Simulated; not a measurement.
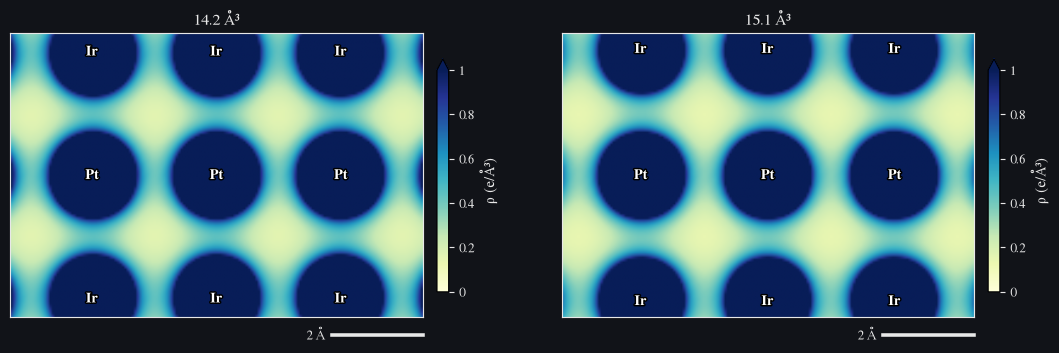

IrPt. The valence electron density of cells scaled evenly to different volumes (given per atom above each panel), on the (110) plane of each (indices in the axes of the cell below), at one length scale and on one colour scale.

A structure from a database of computed crystals, not necessarily the ambient phase.

Level of theory: Kohn-Sham DFT of a periodic cell, LDA, built-in PAW.

The density is the valence pseudo-density of a PAW calculation; it isn't the true density close to the nuclei.

The largest cell:

```cif
data_structure
_symmetry_space_group_name_H-M 'P 1'
_symmetry_Int_Tables_number 1
_cell_length_a 2.7848
_cell_length_b 4.7783
_cell_length_c 2.7848
_cell_angle_alpha 106.942
_cell_angle_beta 60.000
_cell_angle_gamma 106.942
_cell_volume 30.22
loop_
_atom_site_label
_atom_site_type_symbol
_atom_site_fract_x
_atom_site_fract_y
_atom_site_fract_z
_atom_site_occupancy
Pt1 Pt 0.50000 0.50000 0.50000 1
Ir1 Ir 0.00000 0.00000 0.00000 1
```

| volume (Å³/atom) | Ir–Pt contact in the plane (Å) | ρ at its midpoint (e/Å³) | pressure (GPa) | 
| --- | --- | --- | --- |
| 14.20 | 2.709 | 0.441 | 2.3 | 
| 14.51 | 2.728 | ? | ? | 
| 15.11 | 2.765 | 0.398 | −17.0 | 

Q: What values belong in the row with question marks?

A: Over the known rows ln ρ falls by 1.83 per Å of Ir–Pt distance (the line through the two), which gives 0.426 e/Å³ at 2.728 Å; the calculation gives 0.426 e/Å³. For the pressure, a straight line in volume between the neighbouring rows gives −4.3 GPa; the calculation gives −5.0, lower because pressure rises ever faster on compression.

Cost: 3 timed runs behind this (LDA single point; inputs of 2 atoms) needed 4.1 to 4.5 s of wall time each, on 2 threads of Intel Xeon Platinum 8259CL (Skylake/Cascade Lake). Launch command: `dft run input.yaml --threads 2 --pin off --max-ram 5632MiB --backend cpu --events-out ev --progress --plain --runs-dir out`. The hosts were shared with other jobs. The program was a development build.
